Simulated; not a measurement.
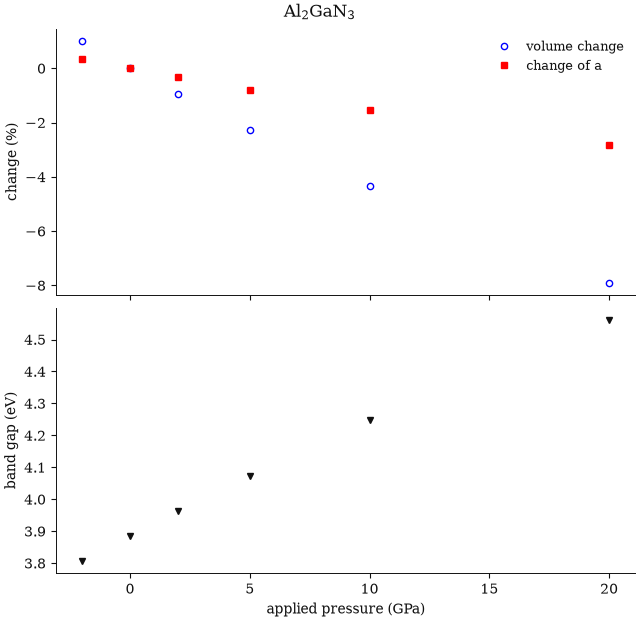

Computed with an electronic-structure code: volume, enthalpy and cell of a crystal along a series of hydrostatic pressures at zero temperature, keeping its symmetry; changes are against the given cell; the k mesh follows the cell and the gap; plane waves with PAW datasets, Γ-centred k mesh. Level: r2SCAN, no spin polarisation.

wave cutoff 500 eV; occupations Gaussian; k mesh at zero pressure 8×8×4; smearing width at zero pressure 0.02 eV.

Cell as given: a = 5.947 Å, b = 5.947 Å, c = 7.413 Å, α = 104.28°, β = 104.28°, γ = 30.53°; 12 atoms.

Caption: Volume change, band gap and change of a against applied pressure for Al₂GaN₃, space group Cm (No. 8).

The change of b equals the change of a.

The volume change falls from 0.99 % at applied pressure −2 GPa to −7.90 % at 20 GPa. The band gap stays open and runs from 3.806 eV at applied pressure −2 GPa to 4.561 eV at 20 GPa. The change of a falls from 0.34 % at applied pressure −2 GPa to −2.82 % at 20 GPa.

Input of one of the runs behind the figure:
```
crystal:
  lattice:
    - [5.6923139655, -1.5536394257, 0.0006114402]
    - [5.6923139655, 1.5536394257, 0.0006114402]
    - [-1.8797737674, 0.0, 7.1113650299]
  atoms:
    - { symbol: Al, position: [0.9442197405, 0.9442197405, 0.3892590083] }
    - { symbol: Al, position: [0.8889101871, 0.8889101871, 0.7767102001] }
    - { symbol: Al, position: [0.2230719697, 0.2230719697, 0.4444706037] }
    - { symbol: Al, position: [0.5540067791, 0.5540067791, 0.1131675375] }
    - { symbol: Ga, position: [0.2771546817, 0.2771546817, 0.0576137604] }
    - { symbol: Ga, position: [0.6096536818, 0.6096536818, 0.7217306375] }
    - { symbol: "N", position: [0.1475001457, 0.1475001457, 0.185067609] }
    - { symbol: "N", position: [0.4815140379, 0.4815140379, 0.8526665329] }
    - { symbol: "N", position: [0.8183359243, 0.8183359243, 0.5150535137] }
    - { symbol: "N", position: [0.7645752801, 0.7645752801, 0.9014835798] }
    - { symbol: "N", position: [0.0952330005, 0.0952330005, 0.5642867912] }
    - { symbol: "N", position: [0.4311895716, 0.4311895716, 0.2432912158] }
basis:
  ecutwfc: 500
kpoints:
  mp_grid: { grid: [8, 8, 4] }
hamiltonian:
  xc: r2scan
scf:
  occupations: { method: gaussian, width: 0.02 }
output:
  forces: true
  stress: true
  eigenvalues: true
  write_density: true
  write_potential: true
  elf: true
  volumetric_format: npy
relax:
  adjacent_minimum: "off"
  f_tol: 0.008
  max_steps: 50
  cell: { stress_tol: 0.08, p_target: 5.0 }
```

Launched with:
```bash
dft run input.yaml --threads 2 --pin off --max-ram 5120MiB --backend cpu --events-out ev --progress --plain --runs-dir out
```

Cost: 6 timed runs behind this (inputs of 12 atoms) needed 3.2 to 5.5 min of wall time each (median 4.5 min), on 2 threads of Arm Neoverse V2 or Intel Xeon at 2.5 GHz (Skylake/Cascade Lake). For example: r2SCAN cell relaxation, 3.2 min. The hosts were shared, and the program was a development build.
